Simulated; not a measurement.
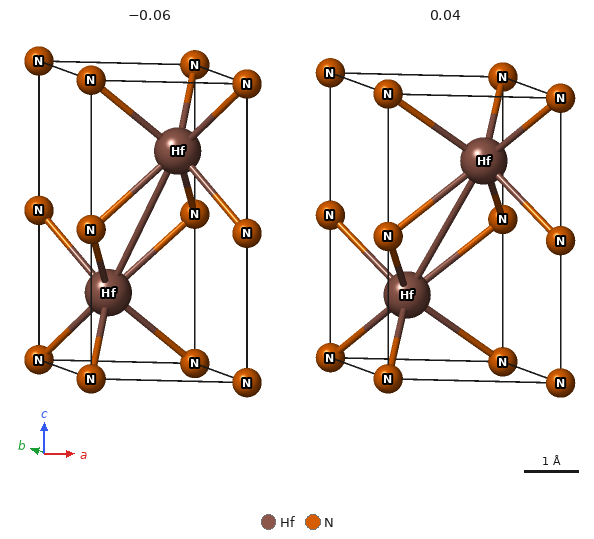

A crystal of HfN (set up in P6_3/mmc), under biaxial strain in the a–b plane (c relaxed, atoms fixed by symmetry), with energies (extrapolated to zero smearing) counted from the relaxed crystal, which is the row at zero. The picture shows the first and the last member. A ball-and-stick model of the cell of the calculation, seen slightly off an axis.

Computed with an electronic-structure code: DFT r2SCAN, scalar-relativistic, plane waves, PAW. (plane-wave cutoff 500 eV; k-point mesh 18 × 18 × 10; occupations gaussian; smearing width 0.1 eV; no spin polarisation; force threshold 0.008 eV/Å)

| strain | energy (meV/atom) | a (Å) | c (Å) |
| --- | --- | --- | --- |
| −0.06 | 182.58 | 2.956 | 5.610 |
| −0.04 | ? | ? | ? |
| −0.02 | 18.83 | 3.081 | 5.478 |
| 0.0 | 0.00 | 3.144 | 5.425 |
| 0.02 | 18.51 | 3.207 | 5.383 |
| 0.04 | 71.61 | 3.270 | 5.351 |

### One row is withheld. What does the calculation give there?

A parabola through three neighbouring rows (−0.06, −0.02, 0.0) gives, with Lagrange weights, (0.3333)(182.58) + (1.0000)(18.83) + (−0.3333)(0.00) = 79.68 meV/atom. The calculation gives 78.96 meV/atom (a = 3.019 Å, c = 5.537 Å). The estimate is 0.72 meV/atom too high. From the first member to the last: Hf–Hf 2.956 → 3.270 Å, Hf–N 2.209 → 2.314 Å, Hf–Hf 3.283 → 3.274 Å.

The whole series:

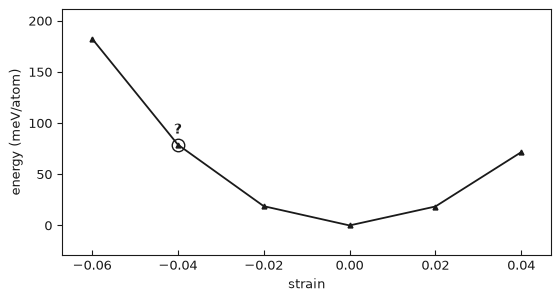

Whether another phase lies lower wasn't checked.

Wall time of the runs with 4 atoms in the input, where recorded: r2SCAN single point, 73 s; r2SCAN cell relaxation (5 runs), 4.3 to 7.6 min each. They ran on one thread of Intel Xeon at 2.5 GHz (Skylake/Cascade Lake). Launch command: `dft run input.yaml --threads 1 --pin off --max-ram 2560MiB --backend cpu --events-out ev --progress --plain --runs-dir out`. This isn't a like-for-like benchmark. The hosts were shared with other jobs. The program was a development build.
